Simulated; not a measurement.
**TiO₂: density, localisation and related maps**

Input file:

```
crystal:
  lattice:
    - [4.5998373239, 0.0, 0.0]
    - [0.0, 4.5998373239, 0.0]
    - [0.0, 0.0, 2.95921356]
  atoms:
    - { symbol: Ti, position: [0.0, 0.0, 0.5] }
    - { symbol: Ti, position: [0.5, 0.5, 0.0] }
    - { symbol: O, position: [0.30432132, 0.30432132, 0.5] }
    - { symbol: O, position: [0.19567868, 0.80432132, 0.0] }
    - { symbol: O, position: [0.80432132, 0.19567868, 0.0] }
    - { symbol: O, position: [0.69567868, 0.69567868, 0.5] }
hamiltonian:
  xc: pbe
  pseudopotentials: { kind: paw }
kpoints:
  mp_grid: { grid: [6, 6, 9] }
scf:
  occupations: { method: fermi_dirac, width: 0.05 }
output:
  forces: true
  stress: true
  eigenvalues: true
  write_density: true
  write_potential: true
  elf: true
  volumetric_format: npy
relax:
  f_tol: 0.01
  max_steps: 40
  cell: { stress_tol: 0.05, p_target: 30.0 }
```

Launched as:

```sh
dft run input.yaml --threads 2 --pin off --max-ram 5632MiB --backend cpu --events-out ev --progress --plain --runs-dir out
```

Below, planes, directions and counts refer to the conventional cell (a = 4.44 Å, b = 4.44 Å, c = 2.90 Å, α = 90.00°, β = 90.00°, γ = 90.00°).

The fields are those of the run's last geometry, not of the input's.

Space group P4₂/mnm; a cell that goes back to a database of computed crystals (as listed there, or changed since), not necessarily the ambient phase; computed pressure about 30 GPa in this cell.

Theory: Kohn-Sham DFT of a periodic cell, PBE, built-in PAW.

In a PAW calculation such maps are meaningful between the atoms, not at the nuclei.

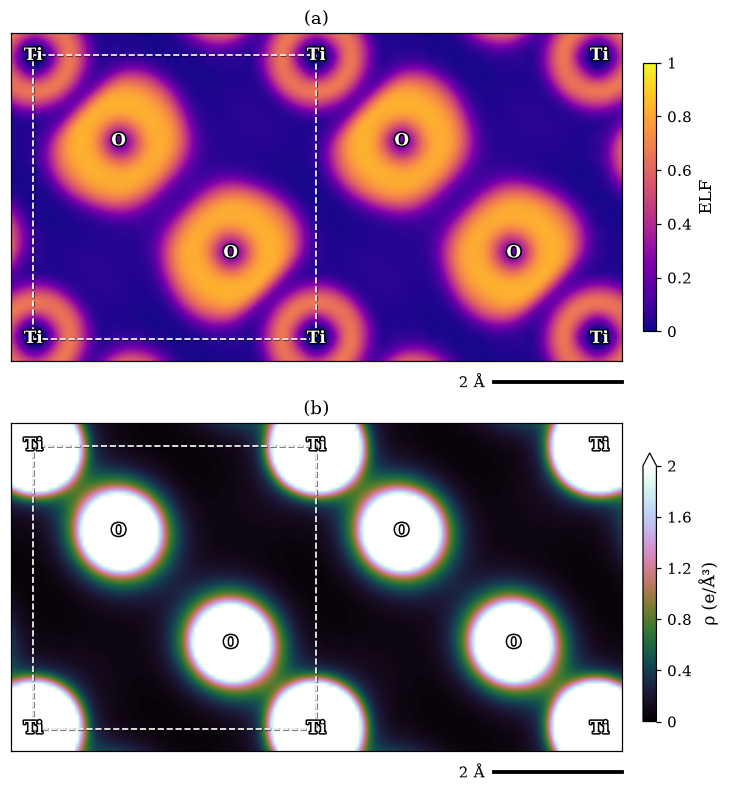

Figure 1. (a) ELF; (b) valence pseudo-density on the (001) plane of the conventional cell.

**Interpret the plot.**

- The section cuts through Ti and O sites.
- Ti–O (1.90 Å): ρ is about 0.81 e/Å³ halfway; the ELF peaks at about 0.85 in the valence shell of O, 0.6 Å from its nucleus, and is about 0.20 at the midpoint (no shared electron pair shows on this line).
- Between the atoms the lowest density in this plane is 0.04 e/Å³.
- The features right at Ti lie inside the PAW spheres, where the map follows smoothed inner orbitals and isn't to be read closely.

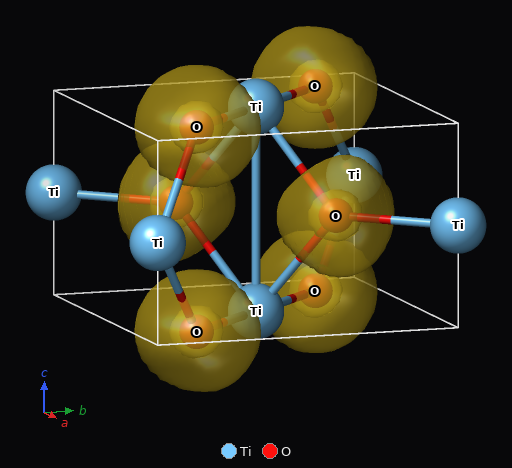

Figure 2. Isosurface of the electron localisation function at 0.7 (yellow), seen slightly off an axis. Core shells and regions of very low density are left out. Sticks mark near contacts.

**What do the ELF domains correspond to?**

The surface consists of four regions wrapped around O (the valence shell of each), counted in one cell of 6 atoms. Any copies at cell faces, edges or corners count once.


 Ti–Ti (2.90 Å): the ELF is about 0.10 at the midpoint; no shared electron pair shows on this line.

**Metal or insulator at this level of theory?**

It is gapped, with a Kohn–Sham gap of 2.0 eV on the k-point mesh (the band edges may lie off the mesh, which would make the gap smaller).

Cost: the PBE cell relaxation behind this (6 atoms in its input) took 24 s on 2 threads of Intel Xeon Platinum 8488C (Sapphire Rapids), with a peak memory of 0.44 GiB. The host was shared, and the program was a development build.
